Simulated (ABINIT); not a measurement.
## Run report: SiC, geometry relaxation (part 2 of 2)

SiC (F-43m, 2 atoms in the cell); Kohn-Sham DFT of a periodic cell, PBE, JTH PAW PBE v2.0, no spin polarisation (ABINIT 10.8.3); cutoff 517.02 eV, 8×8×8 k-mesh, fermi-dirac of 0.05 eV. The structure derives from an entry of the Crystallography Open Database.

Geometry of the input (Å; fractional positions):
```
0.0000  2.1790  2.1790
2.1790  0.0000  2.1790
2.1790  2.1790  0.0000
Si 0.0000  0.0000  0.0000
C  0.7500  0.7500  0.7500
```

**What the program printed, continued**
```
 At SCF step    9       nres2   =  3.14E-11 < tolvrs=  1.00E-10 =>converged.

 Cartesian components of stress tensor (hartree/bohr^3)
  sigma(1 1)= -3.12510585E-05  sigma(3 2)=  0.00000000E+00
  sigma(2 2)= -3.12510585E-05  sigma(3 1)=  0.00000000E+00
  sigma(3 3)= -3.12510585E-05  sigma(2 1)=  0.00000000E+00

--- !ResultsGS
iteration_state: {dtset: 1, itime: 2, icycle: 1, }
comment   : Summary of ground state results
lattice_vectors:
- [  0.0000000,   4.1291518,   4.1291518, ]
- [  4.1291518,   0.0000000,   4.1291518, ]
- [  4.1291518,   4.1291518,   0.0000000, ]
lattice_lengths: [   5.83950,    5.83950,    5.83950, ]
lattice_angles: [ 60.000,  60.000,  60.000, ] # degrees, (23, 13, 12)
lattice_volume:   1.4080320E+02
convergence: {deltae: -6.869E-12, res2:  3.139E-11, residm:  5.788E-10, diffor: null, }
etotal    :  -9.74878826E+00
entropy   :   0.00000000E+00
fermie    :   3.06966206E-01
cartesian_stress_tensor: # hartree/bohr^3
- [ -3.12510585E-05,   0.00000000E+00,   0.00000000E+00, ]
- [  0.00000000E+00,  -3.12510585E-05,   0.00000000E+00, ]
- [  0.00000000E+00,   0.00000000E+00,  -3.12510585E-05, ]
pressure_GPa:   9.1944E-01
xred      :
- [  0.0000E+00,   0.0000E+00,   0.0000E+00, Si]
- [  7.5000E-01,   7.5000E-01,   7.5000E-01,  C]
cartesian_forces: # hartree/bohr
- [  0.00000000E+00,   0.00000000E+00,   0.00000000E+00, ]
- [  0.00000000E+00,   0.00000000E+00,   0.00000000E+00, ]
force_length_stats: {min:   0.00000000E+00, max:   0.00000000E+00, mean:   0.00000000E+00, }
...

 Integrated electronic density in atomic spheres:
 ------------------------------------------------
 Atom  Sphere_radius  Integrated_density
    1        1.90945          1.66574424
    2        1.50737          2.56815913

---OUTPUT-----------------------------------------------------------------------

 Cartesian coordinates (xcart) [bohr]
  0.00000000000000E+00  0.00000000000000E+00  0.00000000000000E+00
  6.19372768303905E+00  6.19372768303905E+00  6.19372768303905E+00
 Reduced coordinates (xred)
  0.00000000000000E+00  0.00000000000000E+00  0.00000000000000E+00
  7.50000000000000E-01  7.50000000000000E-01  7.50000000000000E-01
 Cartesian forces (fcart) [Ha/bohr]; max,rms= 0.00000E+00 0.00000E+00 (free atoms)
  0.00000000000000E+00  0.00000000000000E+00  0.00000000000000E+00
  0.00000000000000E+00  0.00000000000000E+00  0.00000000000000E+00
 Gradient of E wrt nuclear positions in reduced coordinates (gred)
 -0.00000000000000E+00 -0.00000000000000E+00 -0.00000000000000E+00
 -0.00000000000000E+00 -0.00000000000000E+00 -0.00000000000000E+00
 Scale of Primitive Cell (acell) [bohr]
  5.83950246066634E+00  5.83950246066634E+00  5.83950246066634E+00
 Real space primitive translations (rprimd) [bohr]
  0.00000000000000E+00  4.12915178869270E+00  4.12915178869270E+00
  4.12915178869270E+00  0.00000000000000E+00  4.12915178869270E+00
  4.12915178869270E+00  4.12915178869270E+00  0.00000000000000E+00
 Unitary Cell Volume (ucvol) [Bohr^3]=  1.40803204694373E+02
 Angles (23,13,12)= [degrees]
  6.00000000000000E+01  6.00000000000000E+01  6.00000000000000E+01
 Lengths [Bohr]
  5.83950246066634E+00  5.83950246066634E+00  5.83950246066634E+00
 Stress tensor in cartesian coordinates (strten) [Ha/bohr^3]
 -3.12510585054760E-05  0.00000000000000E+00  0.00000000000000E+00
  0.00000000000000E+00 -3.12510585054769E-05  0.00000000000000E+00
  0.00000000000000E+00  0.00000000000000E+00 -3.12510585054764E-05
 Total energy (etotal) [Ha]= -9.74878825573541E+00

 Difference of energy with previous step (new-old):
           Absolute (Ha)=-8.70160E-05
           Relative     =-8.92587E-06

--- Iteration: ( 3/50) Internal Cycle: (1/1)
--------------------------------------------------------------------------------

---SELF-CONSISTENT-FIELD CONVERGENCE--------------------------------------------

--- !BeginCycle
iteration_state: {dtset: 1, itime: 3, icycle: 1, }
solver: {iscf: 17, nstep: 80, nline: 4, wfoptalg: 10, }
tolerances: {tolvrs: 1.00E-10, }
...

     iter   Etot(hartree)      deltaE(h)  residm     nres2
 ETOT  1  -9.7488139031561    -9.749E+00 4.164E-07 1.018E-02
 ETOT  2  -9.7487997181788     1.418E-05 1.582E-07 1.193E-03
 ETOT  3  -9.7487975698707     2.148E-06 1.190E-07 4.206E-05
 ETOT  4  -9.7487976361728    -6.630E-08 1.802E-08 2.928E-06
 ETOT  5  -9.7487976466517    -1.048E-08 2.493E-09 2.718E-07
 ETOT  6  -9.7487976477600    -1.108E-09 8.567E-10 1.064E-08
 ETOT  7  -9.7487976478592    -9.920E-11 6.213E-10 1.149E-09
 ETOT  8  -9.7487976478663    -7.084E-12 1.856E-10 5.277E-11

 At SCF step    8       nres2   =  5.28E-11 < tolvrs=  1.00E-10 =>converged.

 Cartesian components of stress tensor (hartree/bohr^3)
  sigma(1 1)=  7.44726933E-08  sigma(3 2)=  0.00000000E+00
  sigma(2 2)=  7.44726933E-08  sigma(3 1)=  0.00000000E+00
  sigma(3 3)=  7.44726933E-08  sigma(2 1)=  0.00000000E+00

--- !ResultsGS
iteration_state: {dtset: 1, itime: 3, icycle: 1, }
comment   : Summary of ground state results
lattice_vectors:
- [  0.0000000,   4.1350527,   4.1350527, ]
- [  4.1350527,   0.0000000,   4.1350527, ]
- [  4.1350527,   4.1350527,   0.0000000, ]
lattice_lengths: [   5.84785,    5.84785,    5.84785, ]
lattice_angles: [ 60.000,  60.000,  60.000, ] # degrees, (23, 13, 12)
lattice_volume:   1.4140773E+02
convergence: {deltae: -7.084E-12, res2:  5.277E-11, residm:  1.856E-10, diffor: null, }
etotal    :  -9.74879765E+00
entropy   :   0.00000000E+00
fermie    :   3.05336697E-01
cartesian_stress_tensor: # hartree/bohr^3
- [  7.44726933E-08,   0.00000000E+00,   0.00000000E+00, ]
- [  0.00000000E+00,   7.44726933E-08,   0.00000000E+00, ]
- [  0.00000000E+00,   0.00000000E+00,   7.44726933E-08, ]
pressure_GPa:  -2.1911E-03
xred      :
- [  0.0000E+00,   0.0000E+00,   0.0000E+00, Si]
- [  7.5000E-01,   7.5000E-01,   7.5000E-01,  C]
cartesian_forces: # hartree/bohr
- [  3.25587773E-29,   3.25587773E-29,  -9.76763319E-29, ]
- [ -3.25587773E-29,  -3.25587773E-29,   9.76763319E-29, ]
force_length_stats: {min:   1.07985248E-28, max:   1.07985248E-28, mean:   1.07985248E-28, }
...

 Integrated electronic density in atomic spheres:
 ------------------------------------------------
 Atom  Sphere_radius  Integrated_density
    1        1.90945          1.66892504
    2        1.50737          2.57082211

---OUTPUT-----------------------------------------------------------------------

 Cartesian coordinates (xcart) [bohr]
  0.00000000000000E+00  0.00000000000000E+00  0.00000000000000E+00
  6.20257910380329E+00  6.20257910380329E+00  6.20257910380329E+00
 Reduced coordinates (xred)
  0.00000000000000E+00  0.00000000000000E+00  0.00000000000000E+00
  7.50000000000000E-01  7.50000000000000E-01  7.50000000000000E-01
 Cartesian forces (fcart) [Ha/bohr]; max,rms= 9.76763E-29 6.23453E-29 (free atoms)
  3.25587773016468E-29  3.25587773016468E-29 -9.76763319049403E-29
 -3.25587773016468E-29 -3.25587773016468E-29  9.76763319049403E-29
 Gradient of E wrt nuclear positions in reduced coordinates (gred)
  2.69264522315439E-28  2.69264522315439E-28 -2.69264522315439E-28
 -2.69264522315439E-28 -2.69264522315439E-28  2.69264522315439E-28
 Scale of Primitive Cell (acell) [bohr]
  5.84784766019371E+00  5.84784766019371E+00  5.84784766019371E+00
 Real space primitive translations (rprimd) [bohr]
  0.00000000000000E+00  4.13505273586886E+00  4.13505273586886E+00
  4.13505273586886E+00  0.00000000000000E+00  4.13505273586886E+00
  4.13505273586886E+00  4.13505273586886E+00  0.00000000000000E+00
 Unitary Cell Volume (ucvol) [Bohr^3]=  1.41407730957507E+02
 Angles (23,13,12)= [degrees]
  6.00000000000000E+01  6.00000000000000E+01  6.00000000000000E+01
 Lengths [Bohr]
  5.84784766019371E+00  5.84784766019371E+00  5.84784766019371E+00
 Stress tensor in cartesian coordinates (strten) [Ha/bohr^3]
  7.44726932999477E-08  0.00000000000000E+00  0.00000000000000E+00
  0.00000000000000E+00  7.44726932999477E-08  0.00000000000000E+00
  0.00000000000000E+00  0.00000000000000E+00  7.44726932999477E-08
 Total energy (etotal) [Ha]= -9.74879764786625E+00

 Difference of energy with previous step (new-old):
           Absolute (Ha)=-9.39213E-06
           Relative     =-9.63415E-07

 At Broyd/MD step   3, gradients are converged :
  max grad (force/stress) = 7.4473E-06 < tolmxf= 2.0000E-05 ha/bohr (free atoms)

================================================================================

 ----iterations are completed or convergence reached----

 Mean square residual over all n,k,spin=   12.650E-13; max=  18.558E-11
 reduced coordinates (array xred) for    2 atoms
       0.000000000000      0.000000000000      0.000000000000
       0.750000000000      0.750000000000      0.750000000000
 rms dE/dt=  3.8080E-28; max dE/dt=  5.3853E-28; dE/dt below (all hartree)
    1       0.000000000000      0.000000000000     -0.000000000000
    2       0.000000000000      0.000000000000      0.000000000000

 cartesian coordinates (angstrom) at end:
    1      0.00000000000000     0.00000000000000     0.00000000000000
    2      3.28226350832913     3.28226350832913     3.28226350832913

 cartesian forces (hartree/bohr) at end:
    1      0.00000000000000     0.00000000000000    -0.00000000000000
    2     -0.00000000000000    -0.00000000000000     0.00000000000000
 frms,max,avg= 6.2345312E-29 9.7676332E-29   0.000E+00  0.000E+00  0.000E+00 h/b

 cartesian forces (eV/Angstrom) at end:
    1      0.00000000000000     0.00000000000000    -0.00000000000000
    2     -0.00000000000000    -0.00000000000000     0.00000000000000
 frms,max,avg= 3.2059248E-27 5.0227189E-27   0.000E+00  0.000E+00  0.000E+00 e/A
 length scales=  5.847847660194  5.847847660194  5.847847660194 bohr
              =  3.094547712508  3.094547712508  3.094547712508 angstroms
 Fermi (or HOMO) energy (hartree) =   0.30534   Average Vxc (hartree)=  -0.41859
 Eigenvalues (hartree) for nkpt=  29  k points:
 kpt#   1, nband=  8, wtk=  0.00195, kpt=  0.0000  0.0000  0.0000 (reduced coord)
  -0.28358    0.27991    0.27991    0.27991    0.50179    0.54389    0.54389    0.54389
      occupation numbers for kpt#   1
   2.00000    2.00000    2.00000    2.00000    0.00000    0.00000    0.00000    0.00000
 prteigrs : prtvol=0 or 1, do not print more k-points.

--- !EnergyTerms
iteration_state     : {dtset: 1, itime: 3, icycle: 1, }
comment             : Components of total free energy in Hartree
kinetic             :  5.04918886903624E+00
hartree             :  1.17717913338606E+00
xc                  : -4.61374840088263E+00
Ewald energy        : -1.04217254545073E+01
psp_core            :  5.15193925633817E-01
local_psp           : -4.04503231314634E+00
PAW spherical_terms :  2.59014644527722E+00
internal            : -9.74879779520297E+00
'-kT*entropy'       : -7.85110554794544E-10
total_energy        : -9.74879779598808E+00
total_energy_eV     : -2.65278302260600E+02
...

--- !EnergyTermsDC
iteration_state     : {dtset: 1, itime: 3, icycle: 1, }
comment             : '"Double-counting" decomposition of free energy'
band_energy         :  5.09506805225998E-01
Ewald energy        : -1.04217254545073E+01
psp_core            :  5.15193925633817E-01
xc_dc               : -1.76242661778459E+00
PAW spherical_terms :  1.41065369435097E+00
internal            : -9.74879764708114E+00
'-kT*entropy'       : -7.85110554794544E-10
total_energy_dc     : -9.74879764786625E+00
total_energy_dc_eV  : -2.65278298230000E+02
...

--- !EnergyTermsWithPAWCore
iteration_state     : {dtset: 1, itime: 3, icycle: 1, }
comment             : 'Components of total free energy, including PAW core contributions'
Total energy        : -3.28154876551342E+02
Total energy DC     : -3.28154876403220E+02
Total energy (eV)   : -8.92954909434078E+03
Total energy DC (eV): -8.92954909031017E+03
...

 Cartesian components of stress tensor (hartree/bohr^3)
  sigma(1 1)=  7.44726933E-08  sigma(3 2)=  0.00000000E+00
  sigma(2 2)=  7.44726933E-08  sigma(3 1)=  0.00000000E+00
  sigma(3 3)=  7.44726933E-08  sigma(2 1)=  0.00000000E+00

-Cartesian components of stress tensor (GPa)         [Pressure= -2.1911E-03 GPa]
- sigma(1 1)=  2.19106228E-03  sigma(3 2)=  0.00000000E+00
- sigma(2 2)=  2.19106228E-03  sigma(3 1)=  0.00000000E+00
- sigma(3 3)=  2.19106228E-03  sigma(2 1)=  0.00000000E+00

== END DATASET(S) ==============================================================
================================================================================

 -outvars: echo values of variables after computation  --------
            acell      5.8478476602E+00  5.8478476602E+00  5.8478476602E+00 Bohr
           etotal     -9.7487976479E+00
            fcart      3.2558777302E-29  3.2558777302E-29 -9.7676331905E-29
                      -3.2558777302E-29 -3.2558777302E-29  9.7676331905E-29
            rprim      0.0000000000E+00  7.0710678119E-01  7.0710678119E-01
                       7.0710678119E-01  0.0000000000E+00  7.0710678119E-01
                       7.0710678119E-01  7.0710678119E-01  0.0000000000E+00
           strten      7.4472693300E-08  7.4472693300E-08  7.4472693300E-08
                       0.0000000000E+00  0.0000000000E+00  0.0000000000E+00
           xangst      0.0000000000E+00  0.0000000000E+00  0.0000000000E+00
                       3.2822635083E+00  3.2822635083E+00  3.2822635083E+00
             xred      0.0000000000E+00  0.0000000000E+00  0.0000000000E+00
                       7.5000000000E-01  7.5000000000E-01  7.5000000000E-01
 Calculation completed.
```

**Trajectory as extended XYZ (Å, eV, eV/Å), 3 frames, from step=0 to step=2**
```
2
Lattice="0.0000 2.1790 2.1790 2.1790 0.0000 2.1790 2.1790 2.1790 0.0000" Properties=species:S:1:pos:R:3:forces:R:3 step=0 energy=-265.27567
Si    0.0000    0.0000    0.0000    0.0000   0.0000   0.0000
C     3.2685    3.2685    3.2685    0.0000   0.0000   0.0000
2
Lattice="0.0000 2.1851 2.1851 2.1851 0.0000 2.1851 2.1851 2.1851 0.0000" Properties=species:S:1:pos:R:3:forces:R:3 step=1 energy=-265.27804
Si    0.0000    0.0000    0.0000    0.0000   0.0000   0.0000
C     3.2776    3.2776    3.2776    0.0000   0.0000   0.0000
2
Lattice="0.0000 2.1882 2.1882 2.1882 0.0000 2.1882 2.1882 2.1882 0.0000" Properties=species:S:1:pos:R:3:forces:R:3 step=2 energy=-265.27830
Si    0.0000    0.0000    0.0000    0.0000   0.0000   0.0000
C     3.2823    3.2823    3.2823    0.0000   0.0000   0.0000
```

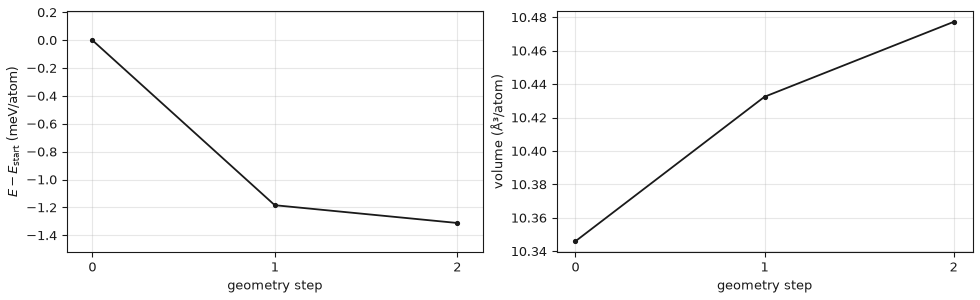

Figure 1. Progress of the relaxation, step by step (steps are counted from 0). The atoms keep their places relative to the cell (all moves are under 0.005 Å). The volume changes by +1.3 %, with a = b = c 4.358 → 4.376 Å (+0.4 %). Among the contacts that change: Si1–C2 1.887 → 1.895 Å. The space group stays F-43m (No. 216). Over 2 geometry steps the energy falls by 1.3 meV per atom. All forces vanish by symmetry, so only the cell relaxes. (Atoms are counted from 1 in the order of the input.)

**Summary**

- outcome: converged
- space group (tolerance 0.01 Å): F-43m (216)
- electrons treated: 8
- free energy: −265.2783 eV
- Fermi energy: 8.309 eV
- gap on the k-point mesh: 1.37 eV
- pressure: 0.00 GPa
- final volume: 20.95 Å³
- largest force (length of the vector) at the end: under 0.001 eV/Å
- final cell: a = 3.095 Å, b = 3.095 Å, c = 3.095 Å, α = 60.00°, β = 60.00°, γ = 60.00°
- hardware: 1 thread of Intel Xeon @ 2.70GHz, 189 GiB of memory available, shared host
